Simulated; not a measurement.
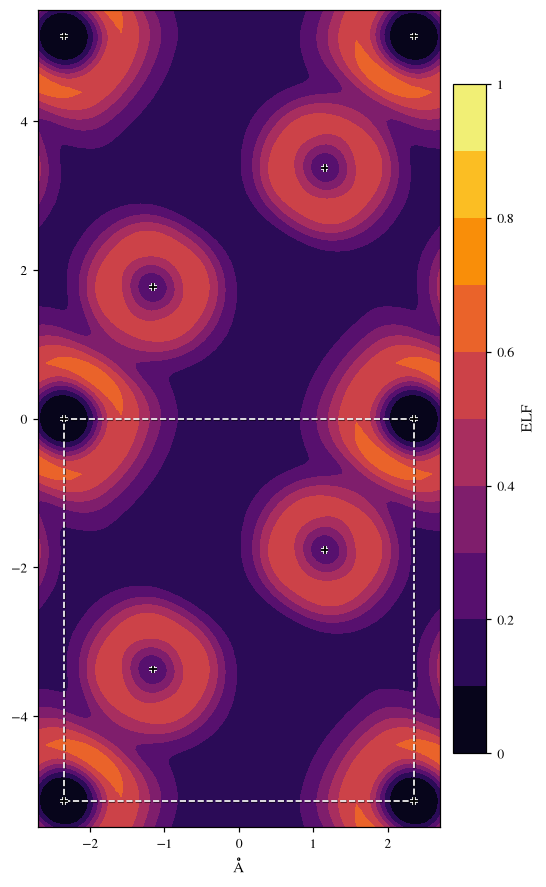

The electron localisation function on a plane through atoms (crosses mark nuclei in the plane).

Theory: DFT r2SCAN, scalar-relativistic, plane waves, PAW.

Candidates:
A. BPd₂, a = 4.71 Å, b = 5.14 Å, c = 3.15 Å, α = 90.00°, β = 90.00°, γ = 90.00°. Space group Pnnm.
B. Hf₂Ni, a = 6.37 Å, b = 6.37 Å, c = 5.23 Å, α = 90.00°, β = 90.00°, γ = 90.00°. Space group I4/mcm; computed without spin polarisation.
C. TiSb, a = 3.97 Å, b = 3.97 Å, c = 6.33 Å, α = 90.00°, β = 90.00°, γ = 120.00°. Space group P6₃/mmc; changed on purpose from its base cell (biaxial strain in the a-b plane, c and atoms relaxed: -2.0 %); computed without spin polarisation.

Which candidate gave the map?

Candidate A: BPd₂ on the (001) plane of the conventional cell, which holds B and Pd. B–Pd (2.14 Å): the ELF peaks at about 0.65 in the valence shell of B, 0.7 Å from its nucleus, and is about 0.35 at the midpoint.

Cost: 3 timed runs behind this (r2SCAN cell relaxation; inputs of 4 to 6 atoms) needed 3.5 to 8.8 min of wall time each, on one thread of Arm Neoverse V1 or Arm Neoverse V2. The hosts were shared, so the times are rough. The program was a development build.
